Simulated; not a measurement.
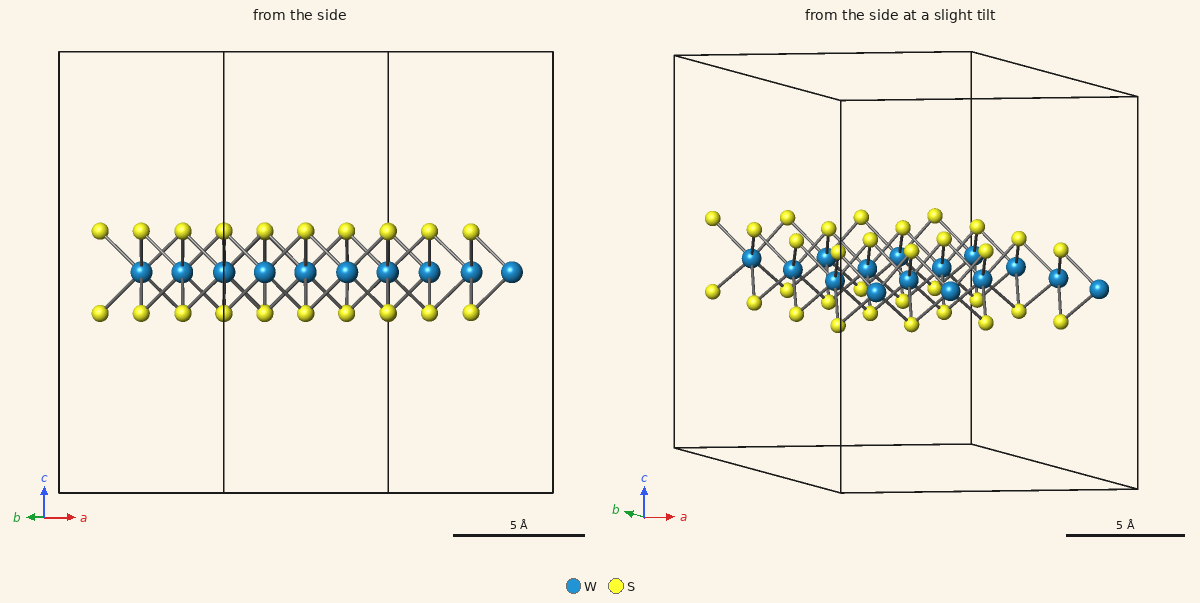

A ball-and-stick picture of a periodic sheet, seen from the side and from the side at a slight tilt. The surface normal points up in side views; the box is the simulation cell.

The cell holds 15 W, 32 S.

Q: Give the termination of both faces.

A: The top face ends in S, the bottom face in S. The two faces are alike.

Q: What is the thickness of the slab?

A: About 3.2 Å from the lowest to the highest atom, with about 14 Å of vacuum to the next image.

Q: Write the layer sequence, upper face first.

A: Three planes: S / W / S.

Q: What does the bonding look like?

A: Each W has six S in a trigonal prismatic arrangement at about 2.4 Å. Some metal-metal contacts may not be counted. The contacts within bonding distance build W15S32 layers parallel to the surface.

The structure was taken from a structure listed in the Materials Project, repeated into a supercell with a point defect put in. The atoms were relaxed in a fixed cell with DFT PBE+D3(BJ), scalar-relativistic, plane waves, PAW.

The PBE+D3(BJ) relaxation behind this (47 atoms in its input) took 2.5 min of wall time on 4 threads of Intel Xeon 6975P-C (Granite Rapids), with a peak memory of 7.9 GiB. The host was shared, so the time is rough. The program was a development build.
